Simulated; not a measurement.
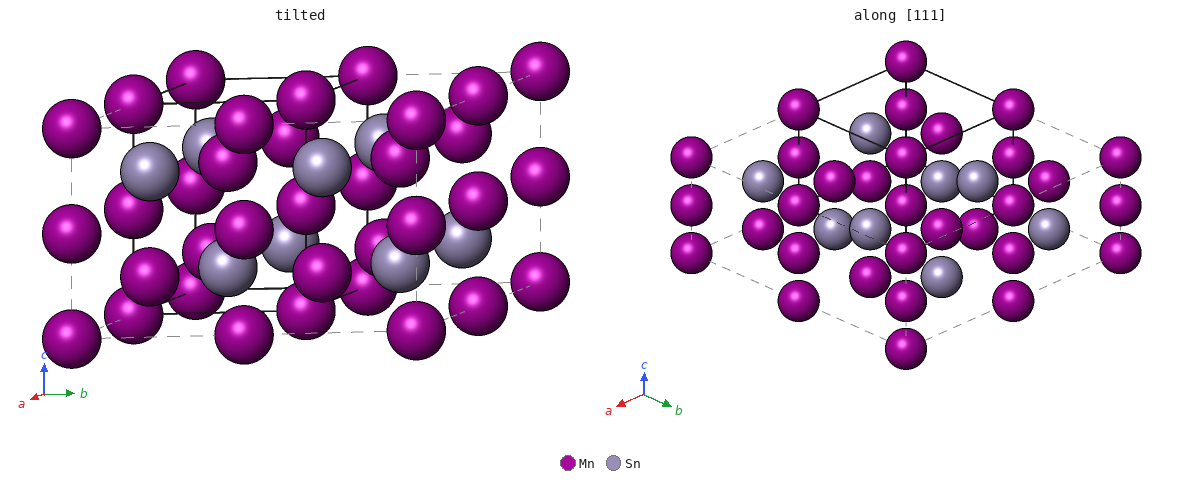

An orthographic spheres-only view of the structure, slightly off an axis and along [111]. The drawing covers 2×2×1 cells, and the solid lines enclose one conventional unit cell. Cell: a = 4.502 Å, b = 4.502 Å, c = 5.488 Å, α = 90.00°, β = 90.00°, γ = 120.00°.

This is Mn2Sn. It is primitive hexagonal, space group P6_3/mmc (No. 194). Its structure type: Ni₂In type. It has 6 atoms to the cell (4 Mn, 2 Sn). Each Sn atom is coordinated by eleven Mn at about 2.6 to 2.9 Å. Mn takes two kinds of site: 2a with eight Mn and six Sn (about 2.7 to 2.9 Å to Mn, 2.9 Å to Sn); 2d with six Mn and five Sn (about 2.9 Å to Mn, 2.6 to 2.7 Å to Sn).

The structure comes from a structure as deposited in the Crystallography Open Database. Atoms and cell were optimised with DFT PBE, scalar-relativistic, plane waves, PAW.

Cost: a run of the PBE cell relaxation behind this (6 atoms in its input) took 5.9 min (wall time) on one thread of Arm Neoverse V2. The host was shared, so the time is rough. The program was a development build.
